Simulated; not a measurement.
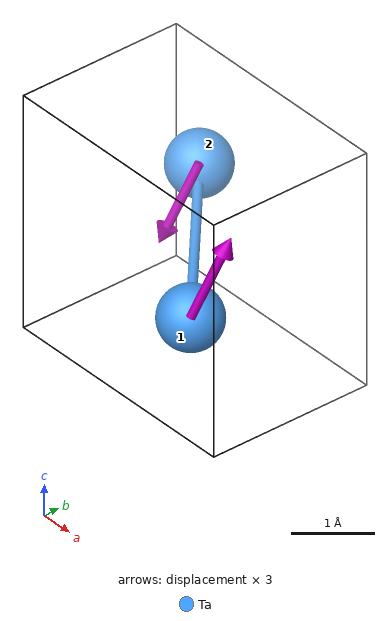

This is a relaxation of solid Ta (set up in P-1). The starting structure is drawn; purple arrows show the displacements, 3 times their true length.

A ball-and-stick model of the cell of the calculation, reduced to other axes, seen slightly off an axis. Lengths and directions refer to the drawn axes.

Computed with an electronic-structure code, DFT PBEsol, scalar-relativistic, plane waves, PAW. Settings: plane-wave cutoff 420 eV; k-point mesh 12 × 12 × 8; occupations gaussian; smearing width 0.15 eV; no spin polarisation; atoms relaxed in a fixed cell; force threshold 0.01 eV/Å; at most 80 steps.

Describe the change and its energy.

The largest moves, 0.39 Å, are those of Ta1 and Ta2. Ta1 goes along [1 0 2]. The lattice vectors keep their values. Among the contacts that change: Ta1–Ta2 3.046 → 3.553 Å, Ta1–Ta2 (another image) 3.080 → 3.553 Å, Ta1–Ta2 (another image) 3.056 → 2.921 Å, Ta1–Ta2 (another image) 3.027 → 2.922 Å. Within 0.06 Å the space group is P2_1/m at the start and Fmmm at the end; at a tighter tolerance it can be lower. Over 4 accepted moves (6 points after the start) the energy falls by 0.288 eV per cell of the calculation. The largest force component goes from 0.25 to 0.0096 eV/Å. The line search rejected the trial step at point 1 of the run, counted from 0. 1 step only repeated the SCF at the same geometry. The run took 44 s on 2 threads of Intel(R) Xeon(R) Platinum 8488C (Sapphire Rapids), with other jobs on the host, peak memory 0.65 GiB.
